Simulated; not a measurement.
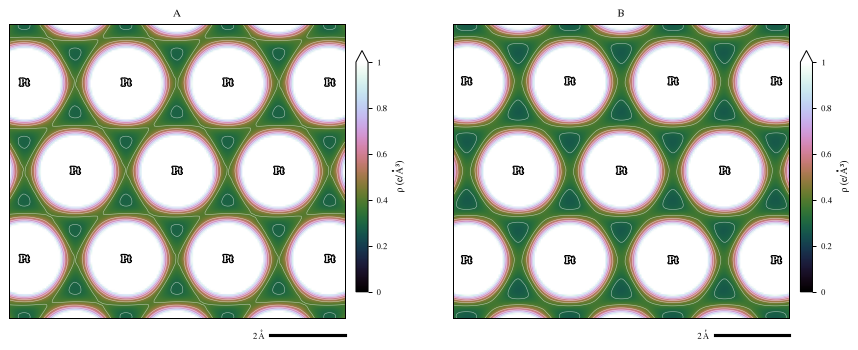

Pt. The valence charge density (pseudo) of two cells that differ in size, on the (010) plane of each (indices in the axes of the calculation cell), at one length scale and on one colour scale; one has 14.5 and the other 15.1 Å³ an atom.

Computed with an electronic-structure code, Kohn-Sham DFT of a periodic cell, r2SCAN, built-in PAW.

Core electrons are frozen (PAW), and the valence fields are smoothed inside the atomic spheres.

The larger cell:

```xyz
1
Lattice="0.0000 1.9609 1.9609 1.9609 0.0000 1.9609 1.9609 1.9609 0.0000" Properties=species:S:1:pos:R:3 pbc="T T T"
Pt    0.0000    0.0000    0.0000
```

The smaller cell: a = 2.736 Å, b = 2.736 Å, c = 2.736 Å, α = 60.00°, β = 60.00°, γ = 60.00°.

Question: Which is the denser cell? Describe the effect of the change.

Answer: Panel A is the smaller cell, by 4 % in volume. From the larger cell to the smaller, Pt–Pt goes from 2.77 to 2.74 Å, and the density at its midpoint from 0.38 to 0.4 e/Å³; the pressure goes from 4.1 to 17 GPa.

Run times: of two timed runs behind this (r2SCAN single point), the shorter took 1.7 s of wall time and the longer 1.9 s, on 2 threads of Arm Neoverse V1. The hosts were shared, so the times are rough. The program was a development build.
